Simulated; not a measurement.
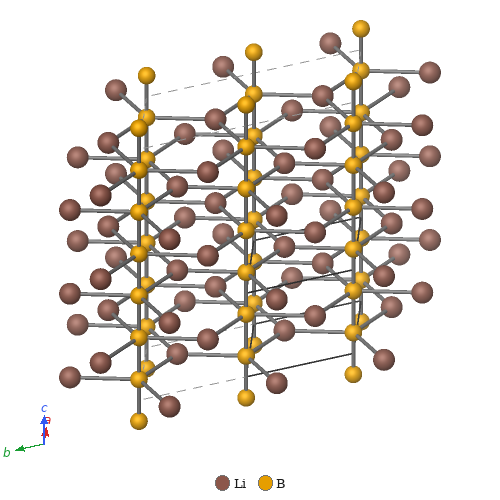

LiB (space group P6_3/mmc, No. 194): the input geometry of an electronic-structure calculation (not necessarily at equilibrium).

Bonds are taken as B–B below 1.7 Å and B–Li below 2.5 Å; no other contact counts. Simplification: prune 0- and 1-connected atoms, fold 2-connected ones into links.

What kind of net remains, and which atoms are its nodes?

Answer. A binodal (3,5)-connected, three-periodic net: Li is a 3-connected node; B is a 5-connected node, in the ratio 1:1.

Is the net interpenetrated?

Answer. It is a single net, without interpenetration.

Give the point symbol of each node (shortest cycle at each angle).

Answer. Li: 6^3; B: 6^9.8.

Give the first six terms of the coordination sequence (nodes one, two, three … edges away).

Answer. Li: 3, 12, 27, 50, 75, 110; B: 5, 14, 29, 50, 77, 110.

The PBEsol single point behind this (4 atoms in its input) took 4.7 s of wall time on one thread of Arm Neoverse V1, with a peak memory of 0.34 GiB. The host was shared, and the program was a development build.
